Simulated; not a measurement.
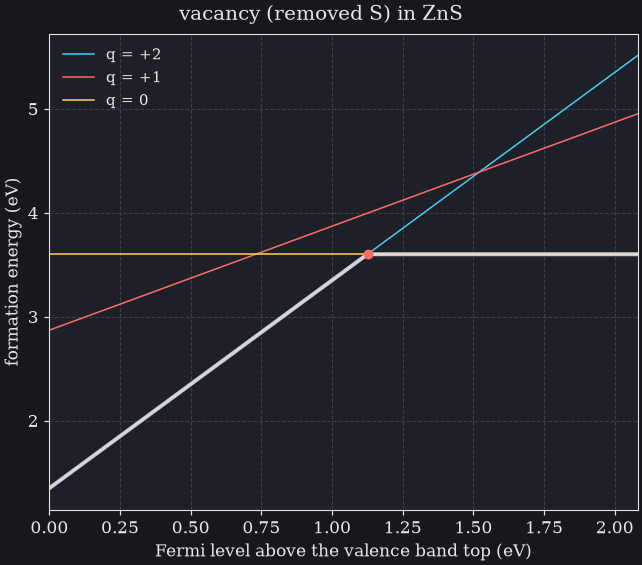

The plot gives the computed formation energy of each charge state against the Fermi level for vacancy (removed S) in ZnS. The thick line follows the lowest charge state; the axis spans the host's computed gap.

Cell as given: a = 3.844 Å, b = 3.844 Å, c = 6.305 Å, α = 90.00°, β = 90.00°, γ = 120.00°; 4 atoms.

How it was computed, with an electronic-structure code: charge states of a point defect in a periodic supercell, each relaxed, energies over the elements' standard states with the Fermi level at the host's valence band top, point-charge and potential alignment terms added, no band filling term, levels over that top; plane waves with PAW datasets; energies extrapolated to zero smearing. Level: PBE, allowed.

- host atoms in supercell: 36
- wave cutoff: 420 eV
- k mesh: 2×2×2
- occupations: Gaussian
- smearing width: 0.01 eV
- k shift: (0.5, 0.5, 0.5) (mesh steps)
- start displacement: 0.05 Å
- defect kind: vacancy
- removed element: S
- added element: none
- defect place: (0.3333, 0.6667, 0.3747) (fraction of the host cell vector)
- host gap: 2.081 eV
- static dielectric xx yy zz: (9, 9, 9.61)

> At which Fermi levels does the stable charge change?

The stable charge changes at 1.13 eV (+2/0) above the valence band top.

> Which charge is stable in p-type, intrinsic and n-type conditions?

Of the charges run, the lowest is +2 at the valence band top, +2 at mid-gap and 0 at the conduction band bottom, 2.08 eV higher.

Keep in mind: a crossing between the sampled k points may be missed; charged cell in a neutralising background; coarse k mesh; random start near the defect, other minima possible; small supercell.

The computed values:

```csv
charge,formation energy with the Fermi level at the valence band top (eV)
+2,1.35
+1,2.87
0,3.60
```

Wall time of the runs: PBE single point (36 atoms), 5.3 s on 4 threads of Intel Xeon Platinum 8488C (Sapphire Rapids); PBE relaxation (3 runs, 35 atoms), 89 s to 6 min each on 4 threads of Intel Xeon at 2.6 GHz (Ice Lake). Launch command: `dft run input.yaml --threads 4 --pin off --max-ram 10240MiB --backend cpu --events-out ev --progress --plain --runs-dir out`. The times give a sense of scale, and aren't a controlled comparison. The machines were shared with other jobs. The program was a development build.
